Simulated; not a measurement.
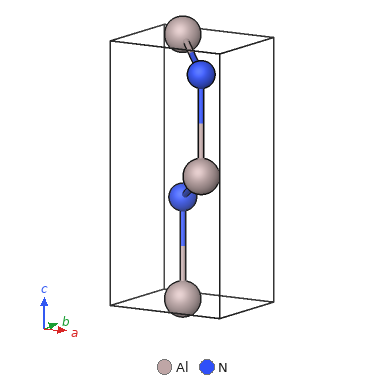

System: AlN, space group P6_3mc (No. 186). The picture shows the cell.

Structure:
```
CELL_PARAMETERS angstrom
3.11100 0.00000 0.00000
-1.55550 2.69421 0.00000
0.00000 0.00000 4.97800
ATOMIC_POSITIONS crystal
Al 0.33333 0.66667 0.00000
Al 0.66667 0.33333 0.50000
N 0.33333 0.66667 0.38500
N 0.66667 0.33333 0.88500
```

Calculation: all atoms of one element of a crystal moved along a line, all else fixed, by plane-wave density functional theory with PAW datasets, free energies less that of the undisturbed cell; scalar-relativistic. Level: PBE, no spin polarisation.

```
       setting                                               value
   wave cutoff                                              420 eV
        k mesh                                               9×9×6
   occupations                                            Gaussian
smearing width                                             0.05 eV
       k shift                              (0, 0, 0) (mesh steps)
         start                                            as given
 moved element                                                   N
     direction  (-0.8251, -0.4764, 0.3037) (Cartesian unit vector)
```

Describe the result: the energy change and force along the direction (sum over moved atoms) against displacement. The displacement takes the values −0.200, −0.150, −0.100, −0.050, 0.000, 0.050, 0.100, 0.150, 0.175, 0.200 Å.

The energy rises on both sides of the starting structure, which is therefore a minimum along this path. The energy change is 0.5337 eV/cell at displacement −0.200 Å and 0.7186 eV/cell at 0.200 Å; the lowest computed point is at displacement 0.000 Å (0.0000 eV/cell). The force along the direction (sum over moved atoms) falls from 5.2 eV/Å at displacement −0.200 Å to −7.6 eV/Å at 0.200 Å, and changes sign near −0.004 Å. The harmonic force constant k (E = k x²/2 near the start) is 30.5 eV/Å².

| displacement (Å) | energy change (eV/cell) | force along the direction (sum over moved atoms) (eV/Å) |
| --- | --- | --- |
| −0.200 | 0.5337 | 5.2 |
| −0.150 | 0.3022 | 4.0 |
| −0.100 | 0.1338 | 2.7 |
| −0.050 | 0.0316 | 1.4 |
| 0.000 | 0.0000 | −0.1 |
| 0.050 | 0.0447 | −1.7 |
| 0.100 | 0.1729 | −3.5 |
| 0.150 | 0.3937 | −5.4 |
| 0.175 | 0.5423 | −6.5 |
| 0.200 | 0.7186 | −7.6 |

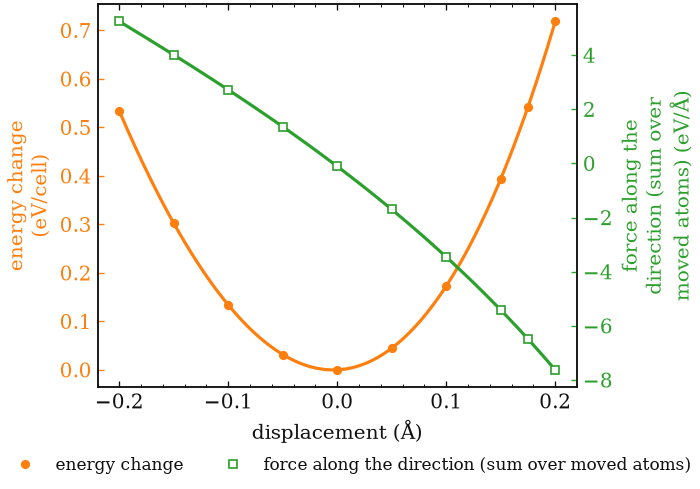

Caveats: odd k mesh can miss points on the zone edge; reference crystal is not relaxed.

Timing: 10 of the runs behind this (PBE single point; inputs of 4 atoms) took 3.7 to 6 s of wall time each (median 5.9 s), on one thread of Arm Neoverse V2 (where recorded). Some hosts were shared with other jobs. The program was a development build.
